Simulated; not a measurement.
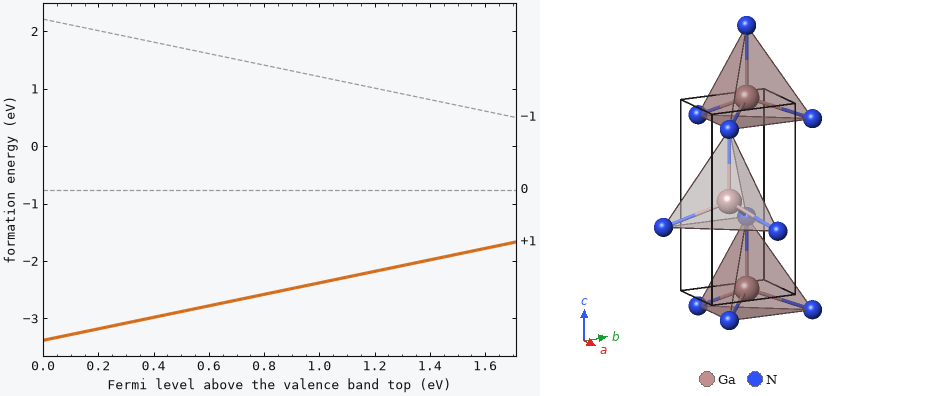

How it was computed, with an electronic-structure code: charge states of a point defect in a periodic supercell, each relaxed, energies over the elements' standard states with the Fermi level at the host's valence band top, point-charge and potential alignment terms added, no band filling term, levels over that top; plane waves with PAW datasets; energies extrapolated to zero smearing. Level: PBE, allowed.

| setting | value |
| --- | --- |
| host atoms in supercell | 48 |
| wave cutoff | 420 eV |
| k mesh | 2×2×2 |
| occupations | Gaussian |
| smearing width | 0.01 eV |
| k shift | (0.5, 0.5, 0.5) (mesh steps) |
| start displacement | 0 Å |
| defect kind | substitution |
| removed element | N |
| added element | O |
| defect place | (0.6667, 0.3333, 0.8759) (fraction of the host cell vector) |
| host gap | 1.71 eV |
| static dielectric xx yy zz | (10.49, 10.49, 11.69) |

Cell as given: a = 3.218 Å, b = 3.218 Å, c = 5.243 Å, α = 90.00°, β = 90.00°, γ = 120.00°; 4 atoms.

Figure. Formation energy of each charge state against the Fermi level for substitution (removed N, added O) in GaN. The thick line follows the lowest charge state; the axis spans the host's computed gap. The cell is drawn beside the plot.

Of the charges run, +1 is the lowest at every Fermi level in the gap, so no transition level between them lies inside it. Of the charges run, the lowest is +1 at the valence band top, +1 at mid-gap and +1 at the conduction band bottom, 1.71 eV higher. With the Fermi level at mid-gap the formation energy is −2.5 eV against the elements' standard states.

Caveats: charged cell in a neutralising background; coarse k mesh; fractional moment from partly filled bands; narrow smearing for a metal; small supercell; symmetry that the supercell leaves at the site kept.

Wall-clock times with 48 atoms in the input: PBE single point, 13 s on 4 threads of Arm Neoverse V1; PBE relaxation (3 runs), 95 s to 4 min each on 4 threads (processor not recorded). Launch command: `dft run input.yaml --threads 4 --pin off --max-ram 6144MiB --backend cpu --events-out ev --progress --plain --runs-dir out`. The times give a sense of scale, and aren't a controlled comparison. Some machines were shared, so the times are rough. The program was a development build.
